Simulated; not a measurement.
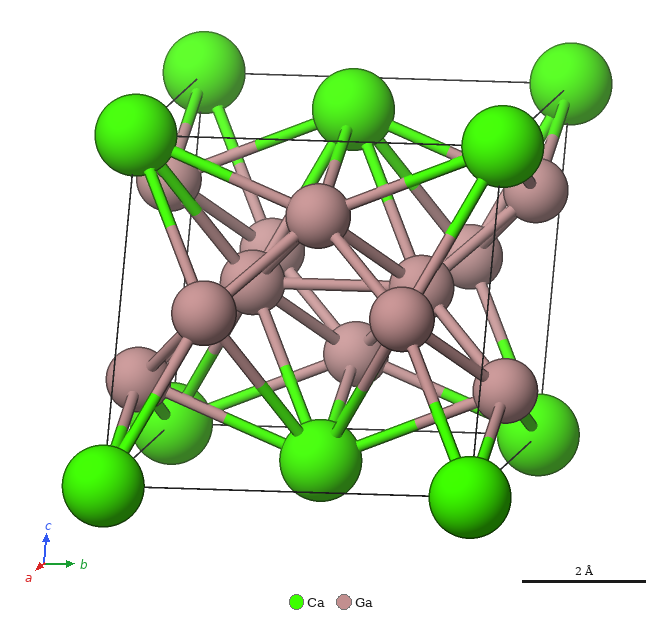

Structure drawing (ball-and-stick), viewed slightly off an axis. Lines trace the edges of the conventional unit cell. Cell: a = 6.15 Å, b = 6.08 Å, c = 6.07 Å, α = 90.00°, β = 119.04°, γ = 90.00°.

It goes back to a structure listed in the Materials Project. Earlier steps of the study may have refined or changed the cell and positions. A calculation with the program used it as input.

**State composition, symmetry and coordination.**

The stoichiometry is CaGa$_{4}$. The space group is C2/m (No. 12); the lattice is base-centred monoclinic. With Z = 2, the cell contains 2 Ca, 8 Ga. Numbers of contacts at bonding distance: Ca 16 and Ga 9.

Method used: DFT r2SCAN, scalar-relativistic, plane waves, PAW. It ran with plane waves up to 500 eV, k-points about 0.16 Å⁻¹ apart, Gaussian smearing of 0.1 eV, no spin polarisation.

**Is it conducting or gapped at this level?**

A metal: bands cross the Fermi level.

**What charge does Bader's analysis assign to each element?**

Ca +1.41 e; Ga -0.46 to -0.25 e.

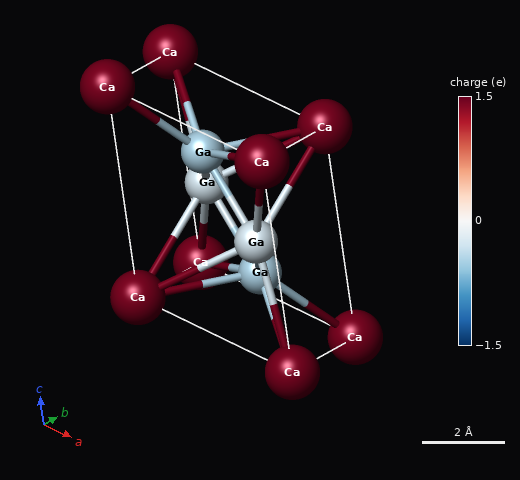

The atoms coloured by those charges. The run's cell of 5 atoms is drawn, so axes and origin can differ from the first picture.

**Can this geometry be taken as optimised?**

Yes. All forces vanish to within 0.01 eV/Å. The pressure is 0.0 GPa, close to zero.

Run time: the r2SCAN single point behind this (5 atoms in its input) needed 6.7 min on one thread of Arm Neoverse V1. Launch command: `dft run input.yaml --threads 1 --pin off --max-ram 2560MiB --backend cpu --events-out ev --progress --plain --runs-dir out`. The host was shared, and the program was a development build.
